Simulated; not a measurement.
# Run report: TiAl, geometry relaxation (part 2 of 2)

The same run, continued: TiAl (slab, 6 atoms in the cell); DFT PBE, scalar-relativistic, plane waves, PAW, no spin polarisation; cutoff 420 eV, 12×12×1 k-mesh, Gaussian smearing of 0.1 eV. The structure derives from an entry of the Crystallography Open Database. It belongs to a series of runs on one base structure; here: (0 0 1) slab, atoms relaxed.

Geometry of the input (Å; fractional positions):
```
2.8221  0.0000  0.0000
0.0000  2.8221  0.0000
0.0000  0.0000  25.1919
Al 0.5000  0.5000  0.2977
Ti 0.0000  0.0000  0.3786
Al 0.5000  0.5000  0.4595
Ti 0.0000  0.0000  0.5405
Al 0.5000  0.5000  0.6214
Ti 0.0000  0.0000  0.7023
```

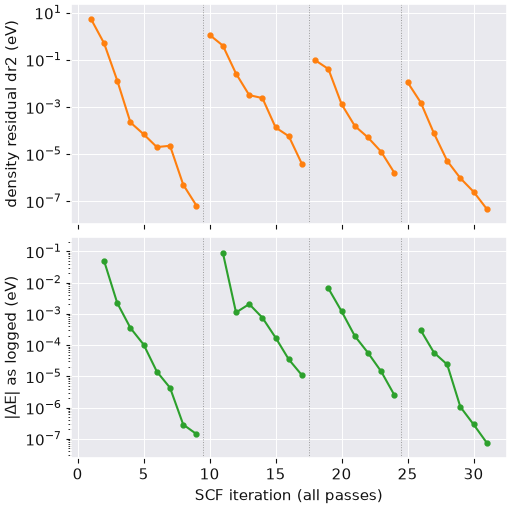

*Convergence of the self-consistent field: density residual dr2 and size of the energy change against the SCF iteration. The dotted lines part the SCF passes of the relaxation: geometry steps, rejected trials and re-solves on a re-selected basis.*

The passes take 9, 8, 7 and 7 iterations.

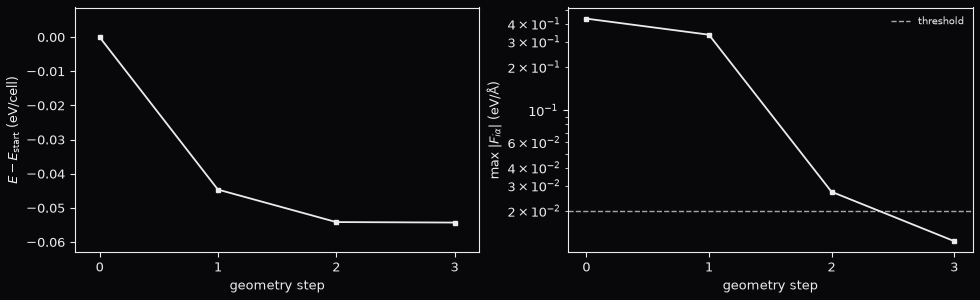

*Progress of the relaxation, step by step (the first geometry is step 0 here and step 1 in the log).*

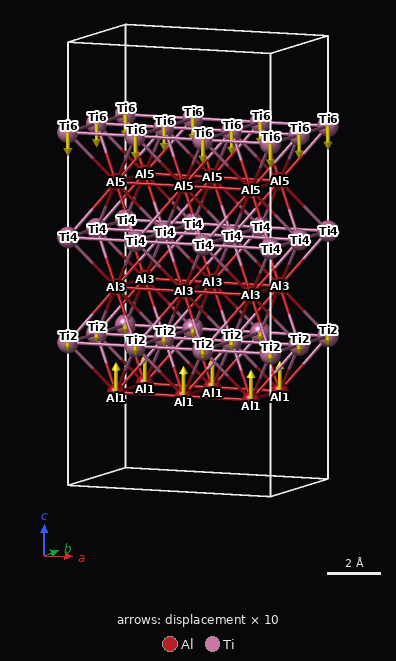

*The starting structure with the displacements as yellow arrows, magnified 10 times (ball-and-stick view of the 3 × 2 repeat of the cell, with the vacuum cut short, seen slightly off an axis).*

The energy falls by 54.3 meV per cell of the calculation in 3 geometry steps. Largest force component: 0.44 eV/Å at the start, 0.012 eV/Å at the end. The atom that moves furthest is Al1 (0.12 Å). Largest moves by element: Al 0.12 Å, Ti 0.09 Å. The cell doesn't change. Among the contacts that change: Al1–Ti2 2.853 → 2.744 Å, Al5–Ti6 2.853 → 2.782 Å, Ti2–Al3 2.853 → 2.884 Å, Al3–Ti4 2.853 → 2.844 Å. (Atoms are counted from 1 in the order of the input.)

```
WARN: The output density's exchange-correlation potential varies sharply where the density is thin. Do not read a vacuum level from v_tot or v_xc, or from such a field of the output density. On a cell that repeats whose density bears no net charge and no dipole along the vacuum's axis use v_es (v_loc + v_h of the components); under efield.dipole_correction with no amplitude use v_es + v_field, which holds any external_charges[].barrier, or the levels of the report's work_function block, which leave it out; under a non-zero efield.amplitude the vacuum is tilted and has no level; on a cell that repeats and bears such a dipole with no correction it is tilted too, and efield.dipole_correction with no amplitude gives each side of its ramp a level where efield: is served; in a cell that repeats whose density bears a net charge (total_charge, or a fill off its count) it is curved and has none; of a slab under crystal.periodic whose density bears no net charge use v_es, which has a level on each side, short of where the two are joined; of another it falls or rises all the way out and has none; of a slab beside external_charges read slab_vacuum_level instead, which it has where they leave it neutral. The grid or the basis barely resolves most such structure, and the values can differ between equally converged runs; as a rule a tighter scf.convergence.dr2_threshold does not remove it. Where the density itself ripples (under the LDA too) a higher basis.ecutwfc lessens it. The files hold the spikes' plane waves up to the density's cutoff. Files: v_tot_of_output_density and the like, and their columns of v_z.tsv (output.write_potential); v_xc_of_output_density and the like, and their columns of v_comp_z.tsv (output.write_potential_components). Measured: with its Gaussian average of σ = 0.25 Å subtracted twice, the exchange-correlation potential is over 0.1 eV at 255 of the grid points where the equally averaged density (valence and model cores) is under 1e-3 e/Å³, and 0.365 eV at the most among them, at an averaged density of 1.1e-7 e/Å³. See output.write_potential in the manual, Limitations
SCF converged after 7 iterations
Free energy (F): -9111.850198 eV
Harris-Foulkes:  -9111.850198 eV  (|F-HF|=3.12e-8)
Internal energy: -9111.821906 eV  (E = F + TS)
E sigma→0 (E₀):  -9111.836052 eV
Entropy (-TS):   -0.028292 eV (-4.715 meV/atom)
Fermi energy:    3.277743 eV
Dipole field:    D = -0.018404 V/Å  (p = -0.020406 e·Å, saw-weighted, corrected)
Work function:   Φ+ = 4.4990 eV   Φ− = 4.0353 eV
Levels:          The Fermi level and band energies are counted from a zero that moves with the ramp; work functions are not
--- Per-component energies (eV) ---
  E_band       = -841.381644
  E_kinetic    = 886.463838
  E_local      = -30332.924408  (includes V_loc(G=0)·N_el)
  E_nonlocal   = 58.365857
  E_hartree    = 14761.985823
  E_xc         = -410.807442
  E_vxc        = -451.574562  (∫ρ·V_xc dr)
  E_paw        = -4546.766098  (= ΣΔE_a)
  E_vpaw       = -526.159308  (= ΣTr[D̂ρ^β])
  E_aug_tail   = 0.000385  (compensation charges beyond the density's cutoff)
  E_efield     = 0.000188  (sawtooth field / dipole correction)
  E_vefield    = 0.484686  (∫n·V_field dr)
  E_ewald      = 10471.859952
  E_smearing   = -0.028292  (= −TS)
  E_closure    = 0.000000  (closes the sum)
  Σ components = -9111.850198   (vs F -9111.850198, Δ=0.00e0)
--- Forces (eV/Å), atoms counted from 1 ---
  atom   1  Al     0.00000000     0.00000000     0.00046825
  atom   2  Ti    -0.00000000     0.00000000    -0.00902933
  atom   3  Al     0.00000000     0.00000000     0.01236335
  atom   4  Ti    -0.00000000     0.00000000    -0.00038990
  atom   5  Al     0.00000000    -0.00000000     0.00152329
  atom   6  Ti    -0.00000000     0.00000000    -0.00483601
  max |Σ_I F_I| component: 9.97e-5 eV/Å
--- Band table (eV; the first three rows and the last of 28) ---
  k-point 0: bands = ["-53.6005", "-53.3265", "-53.3213", "-30.0224", "-29.7881", "-29.7348", "-29.5484", "-29.5484", "-29.2847", "-29.2847", "-29.2715", "-29.2715", "-5.6154", "-5.1117", "-4.4067", "-1.5398", "-0.3861", "0.8510", "2.3804", "2.4496", "2.5430", "2.8533", "3.2692", "3.4461", "3.8595", "5.0835", "5.0835", "5.1773", "5.1773"]
  k-point 1: bands = ["-53.5966", "-53.3226", "-53.3174", "-30.0187", "-29.7840", "-29.7308", "-29.5806", "-29.5456", "-29.3176", "-29.3047", "-29.2819", "-29.2687", "-5.4806", "-4.9852", "-4.2957", "-1.3944", "-0.2568", "0.9674", "2.4404", "2.5084", "2.6124", "2.8358", "3.2618", "3.4322", "3.8476", "4.8716", "5.1117", "5.1283", "5.2019"]
  k-point 2: bands = ["-53.5861", "-53.3119", "-53.3067", "-30.0085", "-29.7728", "-29.7198", "-29.6680", "-29.5381", "-29.4067", "-29.3946", "-29.2742", "-29.2609", "-5.0815", "-4.6113", "-3.9667", "-0.9749", "0.1089", "1.2826", "2.5370", "2.6333", "2.7088", "2.7999", "3.1522", "3.3689", "3.8770", "4.4195", "5.0816", "5.1881", "5.2695"]
  k-point 27: bands = ["-53.4870", "-53.2110", "-53.2063", "-29.9523", "-29.9523", "-29.9155", "-29.6947", "-29.6947", "-29.6843", "-29.6843", "-29.6713", "-29.6199", "0.1051", "0.3971", "0.8984", "1.1255", "1.1255", "1.5463", "1.5463", "2.4192", "2.4192", "3.0737", "3.7389", "3.7389", "3.7429", "4.8827", "5.1944", "5.2276", "5.2276"]
--- Relaxed structure (4 steps of the walk, 4 accepted, 0 SCFs on fresh bases) ---
  F+E_penalty+E_count = -9111.85019754 eV   max|allowed force component| = 1.235e-2 eV/Å
  atoms:
    - { symbol: Al, position: [0.49999999999999994, 0.49999999999999994, 0.3024397955086126] }
    - { symbol: Ti, position: [-2.456394989495171e-18, 4.1799925001719855e-34, 0.3772124390961932] }
    - { symbol: Al, position: [0.49999999999999994, 0.49999999999999994, 0.45987814453775494] }
    - { symbol: Ti, position: [-2.847107541313801e-19, -1.7914253572165649e-34, 0.5402929226874522] }
    - { symbol: Al, position: [0.49999999999999994, 0.49999999999999994, 0.6216166158569363] }
    - { symbol: Ti, position: [-6.461045564421992e-18, 4.8368484644847255e-33, 0.6985600823130509] }
```

Trajectory as extended XYZ (Å, eV, eV/Å), 4 frames, from step=1 to step=4:
```
6
Lattice="2.8221 0.0000 0.0000 0.0000 2.8221 0.0000 0.0000 0.0000 25.1919" Properties=species:S:1:pos:R:3:forces:R:3 step=1 energy=-9111.79593
Al    1.4110    1.4110    7.5000    0.0000   0.0000   0.3767
Ti    0.0000    0.0000    9.5384    0.0000   0.0000  -0.4352
Al    1.4110    1.4110   11.5768    0.0000   0.0000   0.1316
Ti    0.0000    0.0000   13.6151    0.0000   0.0000  -0.1313
Al    1.4110    1.4110   15.6535    0.0000   0.0000   0.4056
Ti    0.0000    0.0000   17.6919    0.0000   0.0000  -0.3474
6
Lattice="2.8221 0.0000 0.0000 0.0000 2.8221 0.0000 0.0000 0.0000 25.1919" Properties=species:S:1:pos:R:3:forces:R:3 step=2 energy=-9111.84054
Al    1.4110    1.4110    7.6501    0.0000   0.0000  -0.0826
Ti    0.0000    0.0000    9.5164    0.0000   0.0000   0.0262
Al    1.4110    1.4110   11.5887    0.0000   0.0000   0.0061
Ti    0.0000    0.0000   13.5990    0.0000   0.0000   0.1241
Al    1.4110    1.4110   15.6709    0.0000   0.0000  -0.3364
Ti    0.0000    0.0000   17.5507    0.0000   0.0000   0.2623
6
Lattice="2.8221 0.0000 0.0000 0.0000 2.8221 0.0000 0.0000 0.0000 25.1919" Properties=species:S:1:pos:R:3:forces:R:3 step=3 energy=-9111.85005
Al    1.4110    1.4110    7.6144    0.0000   0.0000   0.0190
Ti    0.0000    0.0000    9.5018    0.0000   0.0000   0.0004
Al    1.4110    1.4110   11.5923    0.0000   0.0000  -0.0272
Ti    0.0000    0.0000   13.6152    0.0000   0.0000  -0.0057
Al    1.4110    1.4110   15.6594    0.0000   0.0000  -0.0041
Ti    0.0000    0.0000   17.5925    0.0000   0.0000   0.0179
6
Lattice="2.8221 0.0000 0.0000 0.0000 2.8221 0.0000 0.0000 0.0000 25.1919" Properties=species:S:1:pos:R:3:forces:R:3 step=4 energy=-9111.85020
Al    1.4110    1.4110    7.6190    0.0000   0.0000   0.0005
Ti    0.0000    0.0000    9.5027    0.0000   0.0000  -0.0090
Al    1.4110    1.4110   11.5852    0.0000   0.0000   0.0124
Ti    0.0000    0.0000   13.6110    0.0000   0.0000  -0.0004
Al    1.4110    1.4110   15.6597    0.0000   0.0000   0.0015
Ti    0.0000    0.0000   17.5981    0.0000   0.0000  -0.0048
```

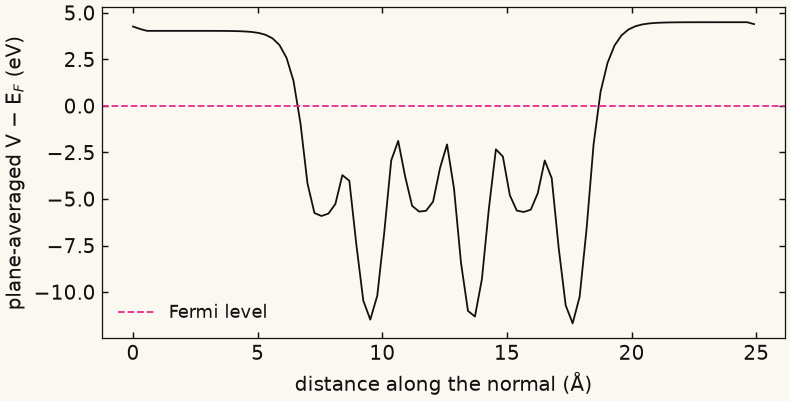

*Plane average of the electrostatic potential energy of an electron across the cell, from the Fermi level.*

The vacuum level lies 4.50 eV above the Fermi level on the upper side and 4.04 eV on the lower.

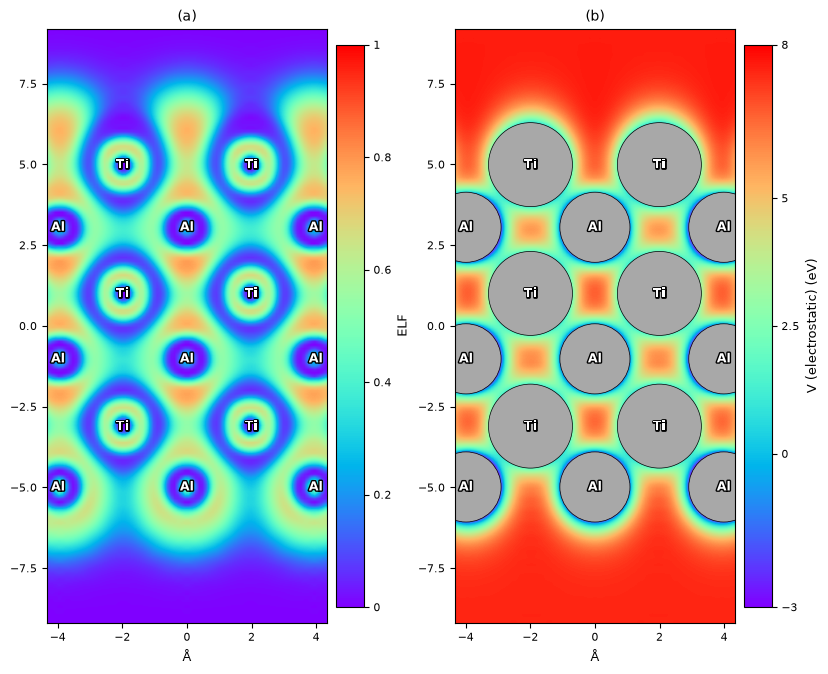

*(a) electron localisation function; (b) electrostatic potential (local pseudopotential plus Hartree) felt by an electron on the (11̄0) plane of the calculation cell, a cut from vacuum to vacuum. Grey discs, where drawn, cover atomic cores.*

Atoms in the plane: Al and Ti. Ti–Al (2.74 Å): the ELF is about 0.35 at the midpoint, which marks nearly free electrons, as in a simple metal. Ti–Al (2.84 Å): the ELF is about 0.40 at the midpoint (nearly free electrons, as in a simple metal). Ti–Al (2.88 Å): the ELF is about 0.40 at the midpoint, which marks metallic bonding. The strong features right at Ti lie inside the PAW spheres (semicore, d or f shells) and say nothing about bonding. The plotted fields are those of the smooth pseudo-waves, so they aren't physical inside the PAW spheres.

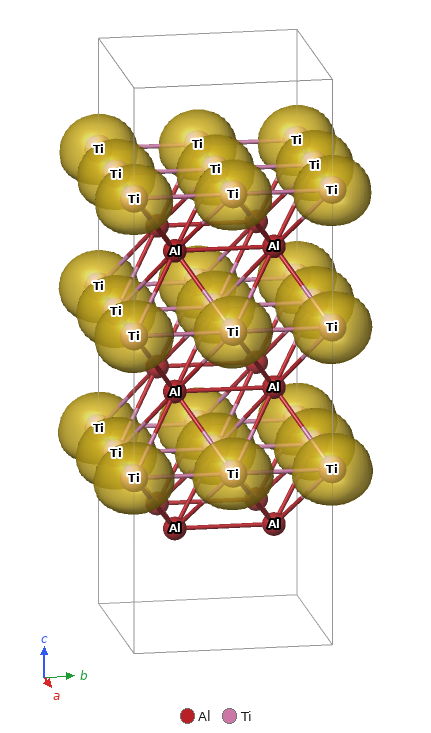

*Isosurface of the valence electron density at 0.3 e/Å³ (yellow), seen slightly off an axis. Sticks mark near contacts.*

At this value the density breaks into separate islands; it holds about 65 % of the electrons treated as valence (semicore included). It is pinched off along the Ti–Al (2.74 Å), Al–Al (2.82 Å), Ti–Ti (2.82 Å) and Ti–Al (2.84 Å) contacts. On the grid the lowest density along these lines, outside the cores, is 0.23 e/Å³ (Ti–Al, 2.74 Å), 0.23 e/Å³ (Al–Al, 2.82 Å), 0.23 e/Å³ (Ti–Ti, 2.82 Å) and 0.2 e/Å³ (Ti–Al, 2.84 Å).

Run time: the PBE relaxation behind this (6 atoms in its input) needed 2.7 min of wall time on one thread of Intel Xeon at 2.5 GHz (Skylake/Cascade Lake), with a peak memory of 0.49 GiB. Command: `dft run input.yaml --threads 1 --pin off --max-ram 2560MiB --backend cpu --events-out ev --progress --plain --runs-dir out`. The host was shared, so the time is rough. The program was a development build.
